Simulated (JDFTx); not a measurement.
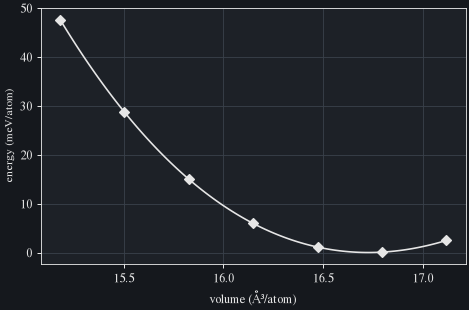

The picture above shows the energy against volume.

How it was computed, with JDFTx 1.7.0 (patched build): plane-wave DFT, no spin polarisation; energies at scaled volumes of the given cell, shape and fractions fixed, counted from the fit's minimum, third-order Birch-Murnaghan fit. Level: PBE.

### For which of these solids was it computed?
A. ScF₃, Pm-3m (No. 221)
B. Rh, Fm-3m (No. 225)
C. HRh, Fm-3m (No. 225)
D. AgI, Fm-3m (No. 225)

A, ScF₃: energy from 0.08 meV/atom to 47.64 meV/atom, V0 16.73 Å³/atom, B0 89.8 GPa. The others give: Rh, energy from 1 meV/atom to 101 meV/atom, V0 14.06 Å³/atom, B0 257 GPa; AgI, energy from 0.11 meV/atom to 11.99 meV/atom, V0 29.18 Å³/atom, B0 34.4 GPa; HRh, energy from 0.43 meV/atom to 33.90 meV/atom, V0 8.243 Å³/atom, B0 230 GPa.

For AgI, limits of the calculation: empty levels loose; forces may be off by hundredths of eV/Å.
